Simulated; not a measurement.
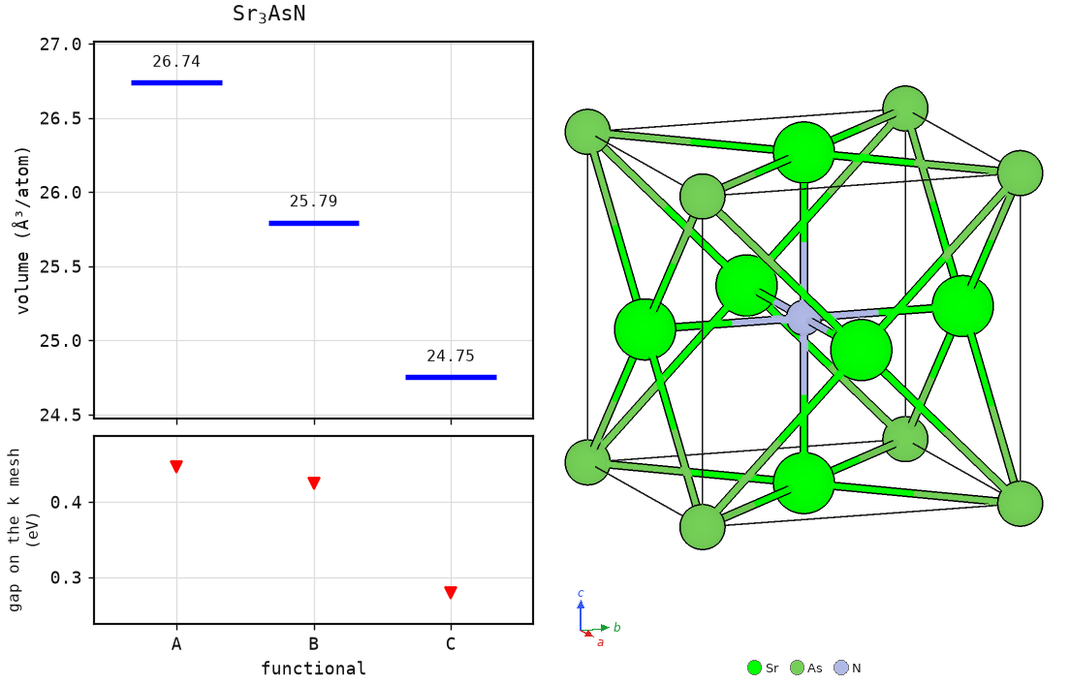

The figure shows the volume by functional, with the gap on the k mesh below, for Sr₃AsN, space group Pm-3m (No. 221). The labels are replaced by letters. In alphabetical order the cases are: LDA; PBE; PBE+D3(BJ). The conventional cell is drawn beside the plot.

Starting cell:
```cif
data_structure
_symmetry_space_group_name_H-M 'P 1'
_symmetry_Int_Tables_number 1
_cell_length_a 5.0957
_cell_length_b 5.0957
_cell_length_c 5.0957
_cell_angle_alpha 90.000
_cell_angle_beta 90.000
_cell_angle_gamma 90.000
_cell_volume 132.31
loop_
_atom_site_label
_atom_site_type_symbol
_atom_site_fract_x
_atom_site_fract_y
_atom_site_fract_z
_atom_site_occupancy
Sr1 Sr 0.00000 0.50000 0.50000 1
Sr2 Sr 0.50000 0.00000 0.50000 1
Sr3 Sr 0.50000 0.50000 0.00000 1
As1 As 0.00000 0.00000 0.00000 1
N1 N 0.50000 0.50000 0.50000 1
```

How it was computed, with an electronic-structure code: volume and cell lengths of one structure relaxed by several density functionals; plane waves with PAW datasets, Γ-centred k mesh. All runs: no spin polarisation.

occupations Gaussian; smearing width 0.02 eV.

The space group named is that of the starting cell.

Which letter stands for which functional?

A: PBE (26.7 Å³/atom); B: PBE+D3(BJ) (25.8 Å³/atom); C: LDA (24.8 Å³/atom).

Keep in mind: a crossing between the sampled k points may be missed.

Wall time of the runs with 5 atoms in the input, where recorded: PBE cell relaxation, 28 s; PBE+D3(BJ) cell relaxation, 36 s; LDA cell relaxation, 49 s. They ran on one thread of Arm Neoverse V2. Launch command: `dft run input.yaml --threads 1 --pin off --max-ram 2560MiB --backend cpu --events-out ev --progress --plain --runs-dir out`. This isn't a like-for-like benchmark. The hosts were shared with other jobs. The program was a development build.
